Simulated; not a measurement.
System: FeNi, space group P4/mmm, 2 atoms in the cell.

```xyz
2
Lattice="2.5142 0.0000 0.0000 0.0000 2.5142 0.0000 0.0000 0.0000 3.5796" Properties=species:S:1:pos:R:3 pbc="T T T"
Fe    0.0000    0.0000    0.0000
Ni    1.2571    1.2571    1.7898
```

Level of theory: DFT r2SCAN, scalar-relativistic, plane waves, PAW, spin-polarised, 16×16×12 k mesh, Gaussian smearing of 0.1 eV.

Predict the main features of the band structure. The path is Γ–X–M–Γ–Z–R–A–Z|X–R|M–A.

A metal: 2 spin-up and 4 spin-down bands cross the Fermi level along this path. Bands cross the Fermi level on Γ–X, X–M, M–Γ, Γ–Z, R–A, A–Z, X–R and M–A, and not on Z–R. At A the nearest levels lie 0.59 eV below and 0.82 eV above the Fermi level.

The run may have settled in a state above the lowest, so this need not be the ground state.

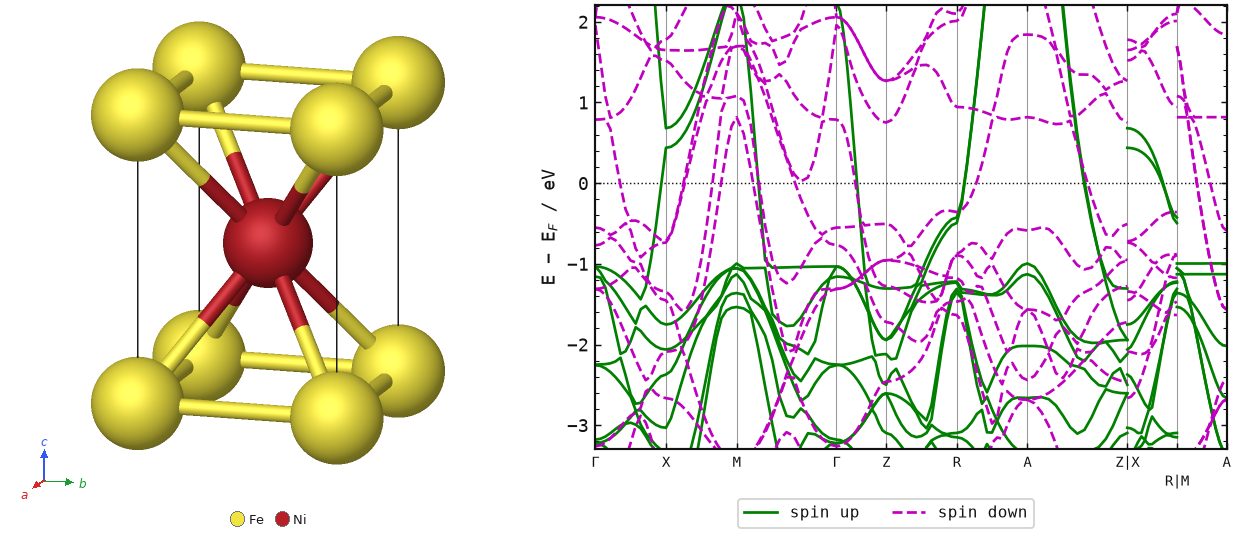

Band structure, beside the structure. Energies are counted from the Fermi level.

Cost: the r2SCAN single point behind this (2 atoms in its input) took 4.7 min on one thread of Arm Neoverse N1. The command was `dft run input.yaml --threads 1 --pin off --max-ram 2560MiB --backend cpu --events-out ev --progress --plain --runs-dir out`. The host was shared with other jobs. The program was a development build.
